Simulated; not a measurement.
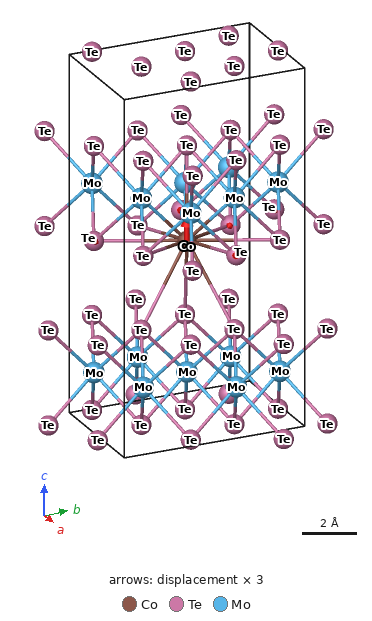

A relaxation of a defect cell of composition CoTe$_{27}$Mo$_{14}$. The starting structure is drawn; red arrows show the displacements, magnified 3 times.

The picture is a ball-and-stick view of the cell of the calculation (origin shifted), seen slightly off an axis.

Case: Co on a Te site (d), charge +0, atoms relaxed at the host's cell.

Method: DFT PBE+D3(BJ), scalar-relativistic, plane waves, PAW. Settings: plane-wave cutoff 420 eV; k-point mesh 2 × 2 × 2; occupations gaussian; smearing width 0.01 eV; collinear spin; atoms relaxed in a fixed cell; force threshold 0.025 eV/Å; at most 45 steps.

> Describe the change and its energy.

The energy falls by 0.371 eV per cell of the calculation in 4 accepted moves (5 points after the start). The largest force component goes from 1.2 to 0.015 eV/Å. The line search rejected the trial step at point 1 of the run, counted from 0. The Co atom moves most: 0.32 Å along +c. Largest moves by element: Co 0.32 Å, Te 0.07 Å, Mo 0.05 Å. The lattice vectors keep their values. Among the contacts that change: Co–Te 3.634 → 3.356 Å, Co–Te 3.798 → 4.057 Å, Co–Mo 2.716 → 2.469 Å, Co–Te 3.497 → 3.453 Å. Among the angles between lasting bonds that change: Mo–Co–Mo 80.1° → 87.3°, Co–Mo–Te 80.1° → 83.9°, Co–Mo–Te 84.0° → 80.6°.

The PBE+D3(BJ) relaxation behind this (42 atoms in its input) took 8.3 min of wall time on 4 threads of Intel Xeon 6975P-C (Granite Rapids), with a peak memory of 7.2 GiB. Command: `dft run input.yaml --threads 4 --pin off --max-ram 10240MiB --backend cpu --events-out ev --progress --plain --runs-dir out`. The machine was shared with other jobs. The program was a development build.
